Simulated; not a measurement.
ZrO₂: GW calculation

ZrO₂ (Fm-3m, 3 atoms in the cell), computed with DFT, LDA, plane waves, PAW, no spin polarisation.

The structure derives from an entry of the Crystallography Open Database. Some settings of this run were made unusual or wrong on purpose. The geometry comes from this level: r2SCAN.

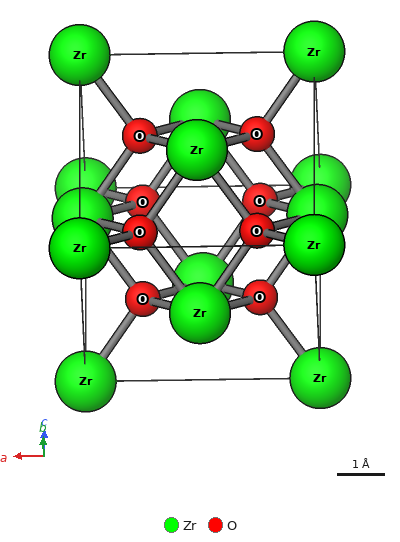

*The input geometry (ball-and-stick view of the cell 4 times as large as that of the calculation, set on its symmetry axes, seen at an oblique angle).*

Near neighbours in the crystal (not all of them lie inside the picture): Zr has 8 O at 2.20 Å; O has 4 Zr at 2.20 Å.

### Input file
```yaml
crystal:
  lattice:
    - [0.0, 2.5447136188, 2.5447136188]
    - [2.5447136188, 0.0, 2.5447136188]
    - [2.5447136188, 2.5447136188, 0.0]
  atoms:
    - { symbol: Zr, position: [0.0, 0.0, 0.0] }
    - { symbol: O, position: [0.25, 0.25, 0.25] }
    - { symbol: O, position: [0.75, 0.75, 0.75] }
kpoints:
  mp_grid: { grid: [4, 4, 4] }
hamiltonian:
  xc: lda
scf:
  occupations: { method: fixed }
gw:
  n_empty_bands: 8
  ecut_chi: 80
  qp_bands: [v1, c1]
  qp_kpoints: band_edges
  screening: { model: contour_deformation }
```

Command:
```bash
dft run input.yaml --threads 4 --pin off --max-ram 3686MiB --backend cpu --events-out ev --progress --plain --runs-dir out
```

### The program's output
```
Engine: dft, aarch64-unknown-linux-gnu
Pseudopotentials: kind: paw
Pseudopotential: Zr, paw, valence charge 12, recommended cutoff 420 eV (normal), Zr.paw
Pseudopotential: O, paw, valence charge 6, recommended cutoff 420 eV (normal), O.paw
Functional definition: SPW92
  exchange = slater_x
  correlation = pw_c
Crystal: 3 atoms, lattice volume = 32.957 Å³
Basis set: ecut = 420 eV, 645 PW (Γ)
Bands: 16, of which v1, the nominal top of the filled ones, is band 12 counted from 1 (11 counted from 0)
Symmetry: 48 space group operations
Space group: Fm-3m (ITA 225), of the structure as read, at distance tolerance 3.2e-5 Å
k-points: 8 of 64
Non-local potential: Zr, projectors of the file, l = 0: 3, l = 1: 2, l = 2: 2, l = 3: 2
Non-local potential: O, projectors of the file, l = 0: 2, l = 1: 2, l = 2: 1
PAW form: soft (Blöchl's): semilocal exchange-correlation on the pseudo side does not see the compensation charge
PAW frozen core: Zr, regenerated for the run's functional, and the local potential with it (the file was generated under x = pbe(κ = 0.804, μ = 0.2195149727645171), c = pbe(β = 0.06672455060314922))
PAW frozen core: O, regenerated for the run's functional, and the local potential with it (the file was generated under x = pbe(κ = 0.804, μ = 0.2195149727645171), c = pbe(β = 0.06672455060314922))
PAW one-centre angular grid: Zr, 590 points (default); XC on 64 Gauss nodes
PAW one-centre angular grid: O, 110 points (default); XC on 64 Gauss nodes
Initial density: superposition of atomic densities (neutral atoms: chi_scale 0, normalization atom), corrected by the library's trained network
Initial wavefunctions: pseudopotential atomic-orbital guess
Functional: x = slater, c = lda
SCF iter   1: F=—  HF=-5193.533577 eV  |F-HF|=—  |Δ(HF+E_count)|=         —  Δρ=1.68e-2  dr2=8.28e-2  ethr=1.77e-3  ⟨swp⟩=4.0  Hψ=558  notcnv=0  defer=16
preconditioner: auto → none  [insulator: Δε(μ)=3.022 eV  Ē_g=17.057 eV  n_scr=14 (ndim 8)  ℏωp=30.3 eV  f_vac=0.022  ε∞_Penn≈4.2]
SCF iter   2: F=—  HF=-5193.525206 eV  |F-HF|=—  |Δ(HF+E_count)|=   8.37e-3  Δρ=1.32e-2  dr2=4.54e-2  ethr=3.45e-4  ⟨swp⟩=2.0  Hψ=263  notcnv=0  defer=16
SCF iter   3: F=—  HF=-5193.513260 eV  |F-HF|=—  |Δ(HF+E_count)|=   1.19e-2  Δρ=2.42e-3  dr2=8.68e-4  ethr=1.89e-4  ⟨swp⟩=2.0  Hψ=194  notcnv=0  defer=16
SCF iter   4: F=—  HF=-5193.512991 eV  |F-HF|=—  |Δ(HF+E_count)|=   2.69e-4  Δρ=3.41e-4  dr2=1.28e-5  ethr=3.61e-6  ⟨swp⟩=2.4  Hψ=216  notcnv=0  defer=16
iter 5 did not close the SCF: its close was put off for the readings that it lacked (scf_convergence_deferred on its scf_iter line)
SCF iter   5: F=-5193.512989 eV  HF=-5193.512989 eV  |F-HF|=3.58e-9  |Δ(HF+E_count)|=   1.50e-6  Δρ=2.31e-5  dr2=4.97e-8  ethr=5.34e-8  ⟨swp⟩=2.8  Hψ=192  notcnv=0
SCF iter   6: F=-5193.512989 eV  HF=-5193.512989 eV  |F-HF|=2.00e-10  |Δ(HF+E_count)|=   1.10e-8  Δρ=5.42e-6  dr2=2.86e-9  ethr=2.07e-10  ⟨swp⟩=2.9  Hψ=516  notcnv=0
SCF 1 converged in 6 iterations: F = -5193.512989 eV  dr2 = 2.86e-9
  greatest PAW one-centre occupation: 0.997 electrons in one spin orbital (limit 2), on the Zr atom at site 0 (counted from 0), in its partial waves of l = 0
NSCF: frozen V_eff on 8 k-points
G₀W₀ screening: q 1/8
G₀W₀ screening: q 2/8 (q-point 5)
G₀W₀ screening: q 3/8 (q-point 6)
G₀W₀ screening: q 4/8 (q-point 2)
G₀W₀ screening: q 5/8 (q-point 4)
G₀W₀ screening: q 6/8 (q-point 8)
G₀W₀ screening: q 7/8 (q-point 3)
G₀W₀ screening: q 8/8 (q-point 7)
G₀W₀ self-energy: k 1/6
G₀W₀ self-energy: k 2/6
G₀W₀ self-energy: k 3/6
G₀W₀ self-energy: k 4/6
G₀W₀ self-energy: k 5/6
G₀W₀ self-energy: k 6/6
NSCF: frozen V_eff on 1 k-points
SCF converged after 6 iterations
Free energy (F): -5193.512989 eV
Harris-Foulkes:  -5193.512989 eV  (|F-HF|=2.00e-10)
Internal energy: -5193.512989 eV  (E = F + TS)
E sigma→0 (E₀):  -5193.512989 eV
Fermi energy:    11.790589 eV
--- Per-component energies (eV) ---
  E_band       = -67.455563
  E_kinetic    = 684.839177
  E_local      = -1142.888250  (includes V_loc(G=0)·N_el)
  E_nonlocal   = 179.123071
  E_hartree    = 373.404400
  E_xc         = -307.814410
  E_vxc        = -380.105706  (∫ρ·V_xc dr)
  E_paw        = -3142.040606  (= ΣΔE_a)
  E_vpaw       = -155.238080  (= ΣTr[D̂ρ^β])
  E_aug_tail   = 0.005120  (compensation charges beyond the density's cutoff)
  E_ewald      = -1838.705737
  E_core_change = 0.564244  (= ΣΔE_core)
  E_smearing   = -0.000000  (= −TS)
  E_closure    = 0.000000  (closes the sum)
  Σ components = -5193.512989   (vs F -5193.512989, Δ=0.00e0)
--- Band table (eV; the first three rows and the last of 8) ---
  k-point 0: bands = ["-36.0878", "-13.9688", "-13.9688", "-13.9688", "-6.1552", "-3.4781", "6.5092", "6.5092", "6.5092", "11.2474", "11.2474", "11.2474", "15.0387", "15.0387", "18.1664", "21.1872"]
  k-point 1: bands = ["-36.0637", "-14.3394", "-14.0053", "-14.0053", "-5.4483", "-3.9384", "7.0312", "7.0312", "7.9354", "10.1335", "10.4618", "10.4618", "15.7567", "15.7567", "18.5227", "20.5214"]
  k-point 2: bands = ["-36.0394", "-14.6667", "-14.0414", "-14.0414", "-5.1535", "-3.8630", "7.5215", "7.5215", "9.2222", "9.2822", "10.1331", "10.1331", "15.6957", "15.6957", "17.9144", "20.2664"]
  k-point 7: bands = ["-36.0234", "-14.4465", "-14.4465", "-14.1544", "-4.3340", "-4.3340", "6.9618", "7.0581", "9.3901", "9.3901", "10.4043", "11.5871", "16.1320", "16.2836", "18.0996", "18.0996"]
--- G₀W₀: contour deformation, 5 samples at zero and on the imaginary axis and 1 off it, 64 q-points, 8 empty bands' worth ---
  eigenvalues of the whole cell's RPA ε∞ on this k-mesh (on a slab, of 1 + 4πα/V) = 5.4708, 5.4708, 5.4708; static W/v taken at q = 0 is 0.182790
  bands read: the sum over 20 bands ends inside a degenerate multiplet in 4 slots, whose members it reads at an even weight; the widest, k=0: bands 19 to 21 (counted from 1) at 2/3 each
  gw.qp_kpoints: band_edges: 6 of 8 stored k-points solved, in 1 pass; an edge of the gap read off the rows below is read off those points alone
    valence top: of the k-points left out ik 4 came nearest to being solved in a further pass, in band 12 (counted from 1, as in the quasiparticle table): it holds the edge there only if its correction is more favourable than any solved in that band by at least 1.161 eV; those differ by 0.176 eV
    conduction bottom: of the k-points left out ik 1 came nearest to being solved in a further pass, in band 13 (counted from 1, as in the quasiparticle table): it holds the edge there only if its correction is more favourable than any solved in that band by at least 0.507 eV; those differ by 0.268 eV
  `?` marks the rows in doubt; gw_qp.tsv's column doubts and the gw_qp event give each row's grounds
    ik  band        ε_KS         Σx   Σc(E_QP)       V_xc       Z   E_QP_lin       E_QP  E_QP is
     0    12     11.2474   -26.0786     5.2486   -21.1763  0.7483    11.5920    11.5937  root
     0    13     15.0387   -10.3139    -4.3124   -17.2143  0.8000    17.7358    17.6267  root ?
     2    12     10.1331   -25.8752     5.4722   -20.6435  0.7380    10.3726    10.3736  root
     2    13     15.6957   -10.8039    -4.5164   -17.9322  0.7901    18.4326    18.3075  root ?
     3    12     11.2129   -26.3769     5.2823   -21.4704  0.7474    11.5868    11.5887  root
     3    13     15.6716   -10.4340    -4.6444   -17.7235  0.7899    18.4548    18.3168  root ?
     5    12     11.1863   -26.3752     5.2485   -21.5320  0.7476    11.5893    11.5915  root
     5    13     15.4947   -10.7572    -4.2318   -17.5084  0.7957    18.1198    18.0141  root ?
     6    12     11.7906   -26.6146     5.1964   -21.8349  0.7509    12.2052    12.2073  root
     6    13     15.4508   -11.1255    -3.8799   -17.3828  0.7934    17.9155    17.8282  root
     7    12     11.5871   -26.4579     5.2285   -21.6204  0.7494    11.9762    11.9781  root
     7    13     16.1320   -12.2047    -4.0039   -18.6227  0.7796    18.6522    18.5461  root ?
```

### Outcome

| quantity | value |
| --- | --- |
| outcome | converged |
| space group (tolerance 0.01 Å) | Fm-3m (225) |
| electrons treated | 24 |
| free energy | −5193.5130 eV |
| Fermi energy | 11.791 eV |
| gap on the k-point mesh | 3.25 eV |
| quasiparticle gap on the mesh | 5.42 eV |
| hardware | 4 threads of Arm Neoverse V2, 24 GiB of memory available, shared host |
| wall time | 0.78 s (CPU time 2.1 s) |
| peak memory | 0.23 GiB |

Some settings of this run were drawn to be unusual or wrong. It converged; results that depend on the unusual settings are not reference values. The GW levels are not extrapolated in basis or mesh.
